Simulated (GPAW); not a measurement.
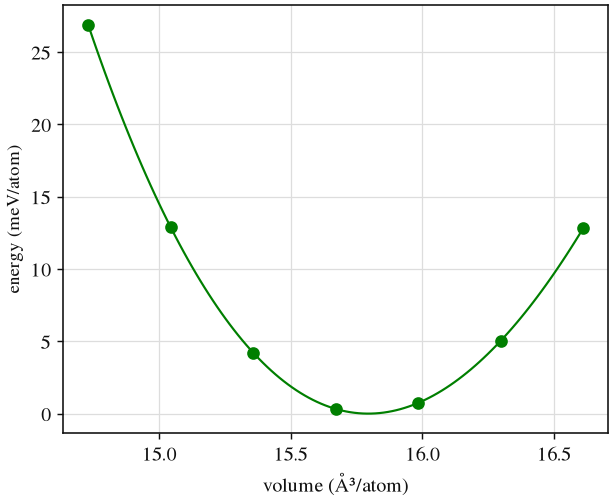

The plot gives the computed energy against volume.

Computed with GPAW 26.7.0: PAW DFT in plane waves, on a grid or in atomic orbitals, no spin polarisation; energies at scaled volumes of the given cell, shape and fractions fixed, counted from the fit's minimum, third-order Birch-Murnaghan fit. Level: r2SCAN.

> For which of these solids was it computed?
A. P, Cmce (No. 64)
B. TiO₂, I4_1/amd (No. 141)
C. Al₂Cu, I4/mmm (No. 139)
D. Rh, Fm-3m (No. 225)

C, Al₂Cu: energy from 0.32 meV/atom to 26.89 meV/atom, V0 15.79 Å³/atom, B0 106 GPa. The others give: P, energy from 0.23 meV/atom to 29.48 meV/atom, V0 20.73 Å³/atom, B0 76.7 GPa; Rh, energy from 0.01 meV/atom to 85.80 meV/atom, V0 13.94 Å³/atom, B0 274 GPa; TiO₂, energy from 0.77 meV/atom to 43.84 meV/atom, V0 11.47 Å³/atom, B0 227 GPa.

For Al₂Cu, limits of the calculation: the atomic fractions, and in a volume scan the shape, are frozen while scaling, which makes layered, chain and framework solids too stiff.

For P, limits of the calculation: the atomic fractions, and in a volume scan the shape, are frozen while scaling, which makes layered, chain and framework solids too stiff.

For TiO₂, limits of the calculation: the atomic fractions, and in a volume scan the shape, are frozen while scaling, which makes layered, chain and framework solids too stiff.

Cost: 4 timed runs behind this (r2SCAN equation of state) took 2.5 to 13 min of wall time each, on 1 to 4 threads or MPI ranks of various AMD EPYC, Arm Neoverse and Intel Xeon processors. The hosts were shared, so the times are rough.
